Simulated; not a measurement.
```
K Te Cl
1.0
    10.13994    0.00000    0.00000
     0.00000   10.13994    0.00000
     0.00000    0.00000   10.13994
K Te Cl
8 4 24
Direct
  0.25000 0.25000 0.25000
  0.75000 0.75000 0.25000
  0.75000 0.25000 0.75000
  0.25000 0.75000 0.75000
  0.75000 0.25000 0.25000
  0.25000 0.75000 0.25000
  0.25000 0.25000 0.75000
  0.75000 0.75000 0.75000
  0.00000 0.00000 0.00000
  0.50000 0.50000 0.00000
  0.50000 0.00000 0.50000
  0.00000 0.50000 0.50000
  0.00000 0.00000 0.25000
  0.50000 0.50000 0.25000
  0.50000 0.00000 0.75000
  0.00000 0.50000 0.75000
  0.50000 0.00000 0.25000
  0.00000 0.50000 0.25000
  0.00000 0.00000 0.75000
  0.50000 0.50000 0.75000
  0.00000 0.25000 0.00000
  0.50000 0.75000 0.00000
  0.50000 0.25000 0.50000
  0.00000 0.75000 0.50000
  0.75000 0.00000 0.00000
  0.25000 0.50000 0.00000
  0.25000 0.00000 0.50000
  0.75000 0.50000 0.50000
  0.50000 0.25000 0.00000
  0.00000 0.75000 0.00000
  0.00000 0.25000 0.50000
  0.50000 0.75000 0.50000
  0.25000 0.00000 0.00000
  0.75000 0.50000 0.00000
  0.75000 0.00000 0.50000
  0.25000 0.50000 0.50000
```

Space group Fm-3m.

Computed with DFT PBE, scalar-relativistic, plane waves, PAW.

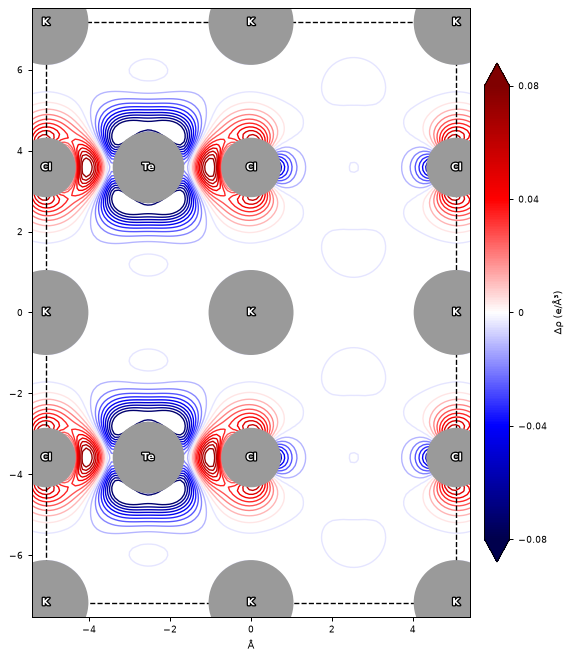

K$_{2}$TeCl$_{6}$. Density of the crystal less the sum of free-atom densities: a map on the (110) plane of the conventional cell, with grey discs over the atomic cores. Cores are masked to 1.0 Å (K), 0.9 Å (Te) and 0.7 Å (Cl).

In a PAW calculation such maps are meaningful between the atoms, not at the nuclei.

**What does the deformation density say about the bonding?**

Cl–Te (2.53 Å): Δρ is +0.05 e/Å³ at the midpoint, with a peak of 0.08 e/Å³ 1.0 Å from Cl: bond charge of a polar bond.
Cl–K (3.59 Å): Δρ is about zero at the midpoint, so little or no bond charge builds up halfway.
Over the whole cell, outside the masked cores, the largest gain, 0.08 e/Å³, lies 0.9 Å from a chlorine nucleus and 1.6 Å from a tellurium one, and the largest loss, 0.09 e/Å³, lies 1.1 Å from a tellurium nucleus.
In all about 0.18 e an atom is rearranged against the free atoms.
Bader charges: K +0.89, Te +1.75 and Cl −0.59 e.

**Metal or insulator at this level?**

It is gapped, with a Kohn–Sham gap of 2.5 eV on the k-point mesh.

Run time: the run behind this (9 atoms in its input) took 37 s of wall time on 2 threads of Arm Neoverse N1. The command was `dft run input.yaml --threads 2 --pin off --max-ram 4096MiB --backend cpu --events-out ev --progress --plain --runs-dir out`. The host was shared with other jobs. The program was a development build.
